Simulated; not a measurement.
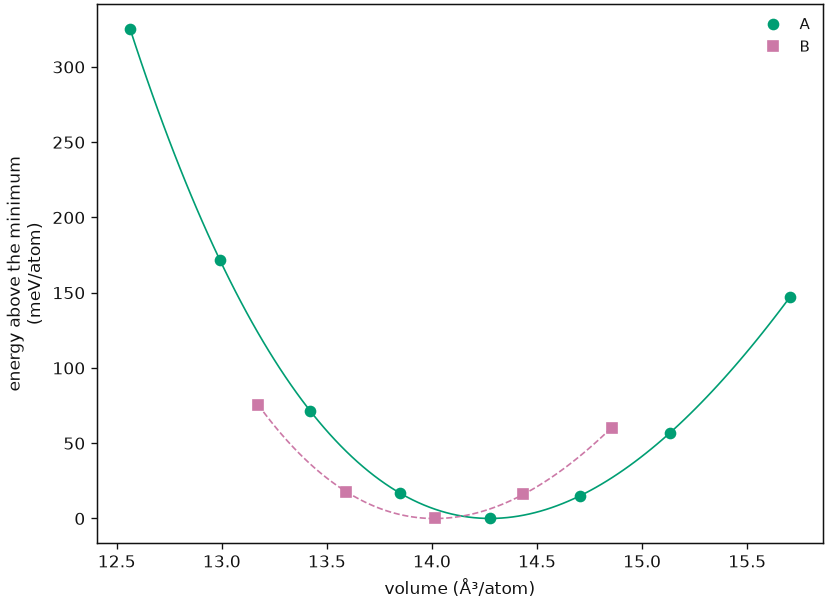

The figure compares two calculations of the energy above the minimum against volume, each curve from its own zero. The first is for Os, space group P6_3/mmc (No. 194).

The cell holds 2 atoms.

Computed with an electronic-structure code: third-order Birch-Murnaghan fit to density functional energies at scaled volumes of the given relaxed cell, shape and atoms relaxed at each volume (as far as symmetry leaves them free); energies count from the fitted minimum; plane waves with PAW datasets, Γ-centred k mesh. Level: PBE, no spin polarisation.

- wave cutoff: 420 eV
- k mesh: 18×18×10
- occupations: Gaussian
- smearing width: 0.1 eV

In the second, the level changes from PBE to r2SCAN. The second calculation uses wave cutoff 500.0 eV.

Which of A and B is the second calculation, and what did the change do?

B. The equilibrium volume falls from 14.28 to 14.01 Å³/atom (−1.9 %) and the bulk modulus rises from 397 to 428 GPa (+7.8 %).

For PBE, limits of the calculation: far from the equilibrium volume.

V0 and the bulk modulus come from third-order Birch–Murnaghan fits.

Time and hardware: 13 of the runs behind this (inputs of 2 atoms) needed 16 to 48 s of wall time each (median 19 s), on one thread of Arm Neoverse V2 or Intel Xeon Platinum 8488C (Sapphire Rapids). The hosts were shared, so the times are rough. The program was a development build.
